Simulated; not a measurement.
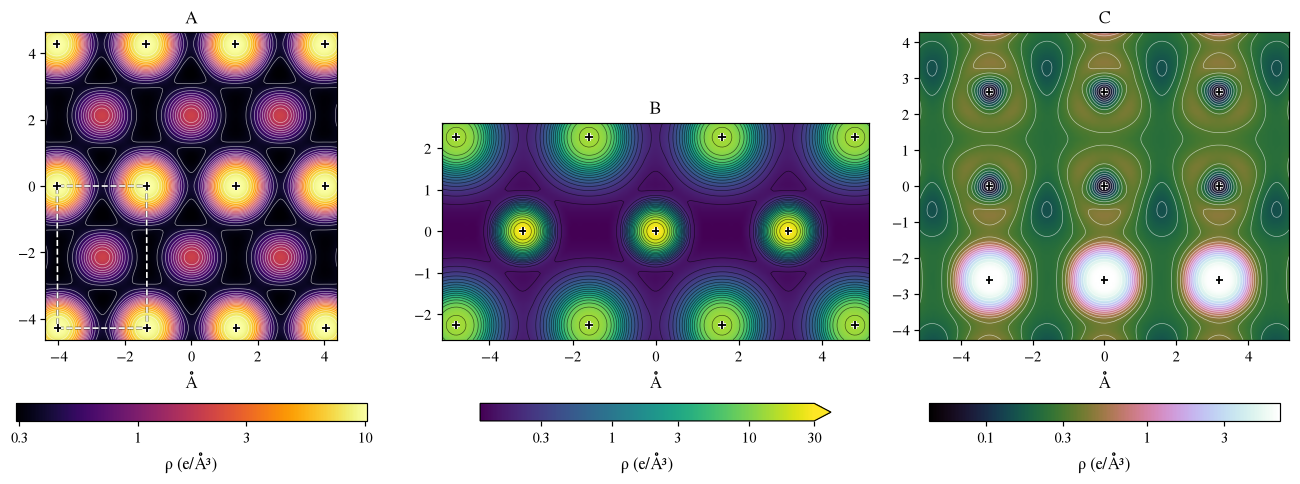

The valence electron density of 3 systems, each on a plane through atoms (crosses mark nuclei in the plane).

Theory: DFT, PBEsol, PAW with the program's default frozen-core files, scalar-relativistic.

System 1: Ru, the (010) plane of the conventional cell. Space group P-1; changed on purpose from its base cell (equal xy, yz and zx shear strains of +1 %, PAW files); computed pressure about −6 GPa in this cell; computed without spin polarisation.

```cif
data_structure
_symmetry_space_group_name_H-M 'P 1'
_symmetry_Int_Tables_number 1
_cell_length_a 2.6941
_cell_length_b 2.7059
_cell_length_c 4.2820
_cell_angle_alpha 90.574
_cell_angle_beta 90.211
_cell_angle_gamma 119.569
_cell_volume 27.15
loop_
_atom_site_label
_atom_site_type_symbol
_atom_site_fract_x
_atom_site_fract_y
_atom_site_fract_z
_atom_site_occupancy
Ru1 Ru 0.66667 0.33333 0.75000 1
Ru2 Ru 0.33333 0.66667 0.25000 1
```

System 2: Si2Mo, the (100) plane of the conventional cell. Space group I4/mmm; not relaxed (largest force 0.3 eV/Å); computed pressure about −3 GPa in this cell; computed without spin polarisation.

System 3: MgPd, the (101) plane of the conventional cell. Space group Pm-3m; computed pressure about −5 GPa in this cell.

```
Mg Pd
1.0
     3.20158    0.00000    0.00000
     0.00000    3.20158    0.00000
     0.00000    0.00000    3.20158
Mg Pd
1 1
Direct
  0.00000 0.00000 0.00000
  0.50000 0.50000 0.50000
```

Which map belongs to which system?

Panel A is system 1, Ru: the plane holds Ru. Ru–Ru (2.69 Å): ρ at the midpoint is about 0.4 e/Å³. Panel B is system 3, MgPd: the plane holds Mg and Pd. Mg–Pd (2.77 Å): ρ is about 0.21 e/Å³ halfway. Panel C is system 2, Si2Mo: the plane holds Si and Mo. Si–Mo (2.62 Å): ρ is about 0.4 e/Å³ halfway.

Cost: 3 timed runs behind this (inputs of 2 to 3 atoms) took 3.6 to 50 s of wall time each, on one thread of Arm Neoverse V2 or Intel Xeon 6975P-C (Granite Rapids). Launch command of the longest: `dft run input.yaml --threads 1 --pin off --max-ram 6144MiB --backend cpu --events-out ev --progress --plain --runs-dir out`. The hosts were shared, and the program was a development build.
